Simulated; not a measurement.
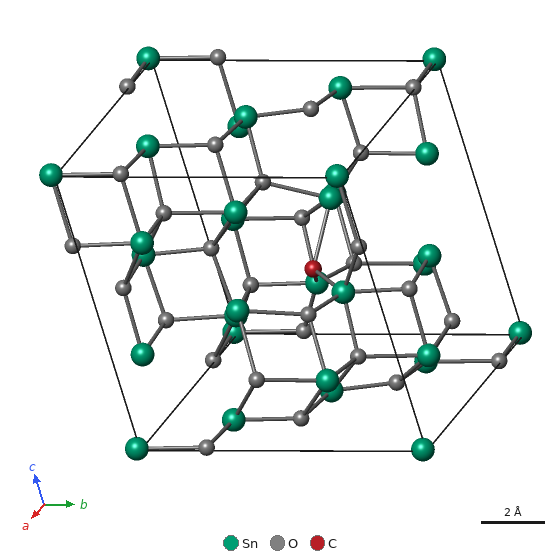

Drawn in the ball-and-stick manner and seen from a general direction. The outline marks the supercell. The host is SnO, in a cell of 32 sites, and the cell carries a charge of +1.

Name the defect and give its surroundings.

An interstitial carbon atom. It is bonded to three Sn at about 2.1 to 2.4 Å.

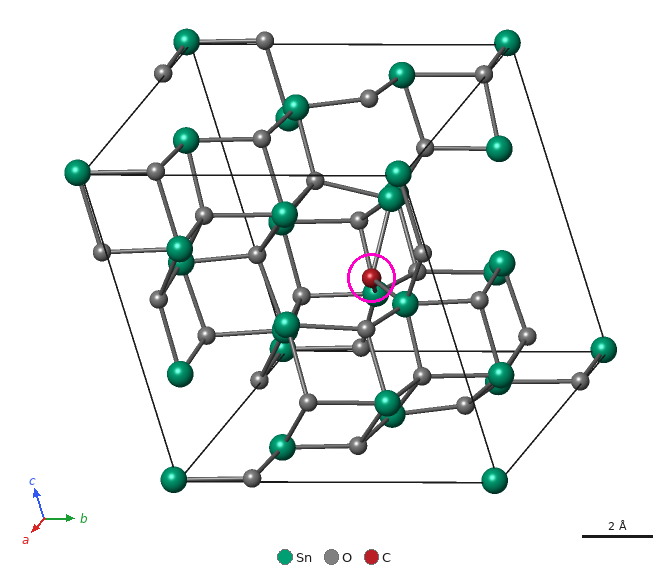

The same cell with a ring at the defect's site.

Its origin is a structure listed in the Materials Project, repeated into a supercell with a point defect put in. Earlier steps of the study, as a rule a relaxation of our own, may have changed the cell and positions, so they can lie some per cent off the listed ones. It was set up as input for a calculation with the program.

Run time: the PBE relaxation behind this was stopped at its time limit after 22 min of wall time on 4 threads of Intel Xeon Platinum 8375C (Ice Lake). Shared machine; development build.
